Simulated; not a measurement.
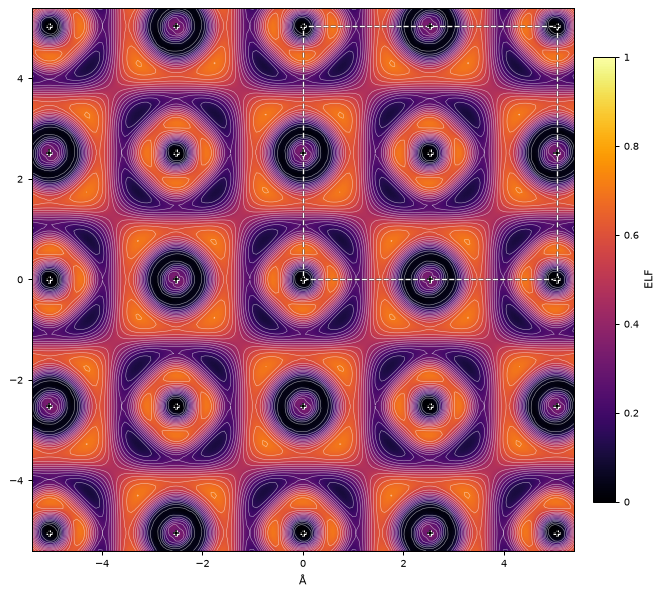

The ELF on a plane through atoms (crosses mark nuclei in the plane).

All numbers below come from DFT LDA, scalar-relativistic, plane waves, PAW.

Candidates:
A. TaN, a = 4.35 Å, b = 4.35 Å, c = 4.35 Å, α = 90.00°, β = 90.00°, γ = 90.00°. Space group Fm-3m.
B. Si, a = 7.18 Å, b = 7.18 Å, c = 3.84 Å, α = 90.00°, β = 90.00°, γ = 90.00°. Space group I4/mmm; a structure from a database of computed crystals, not necessarily the ambient phase; changed on purpose from its base cell (strain +0.080 along x and y, +0.000 along z, atoms carried along); not relaxed (largest force 0.5 eV/Å); computed pressure about −10 GPa in this cell.
C. TiAl, a = 5.05 Å, b = 5.05 Å, c = 5.05 Å, α = 90.00°, β = 90.00°, γ = 90.00°. Space group Fm-3m; a cell that goes back to a database of computed crystals (as listed there, or changed since), not necessarily the ambient phase; computed pressure about 8 GPa in this cell; computed without spin polarisation.

Q: Which system is this?

A: Candidate C: TiAl on the (100) plane of the conventional cell, which holds Ti and Al. Ti–Al (2.52 Å): the ELF is about 0.40 at the midpoint.

Wall-clock times: LDA single point (2 runs, 2 to 4 atoms), 4.1 to 9.3 s each on one thread of Intel Xeon Platinum 8259CL (Skylake/Cascade Lake); LDA cell relaxation (2 atoms), 7.4 s on one thread of Intel Xeon 6975P-C (Granite Rapids). The times give a sense of scale, and aren't a controlled comparison. The hosts were shared with other jobs. The program was a development build.
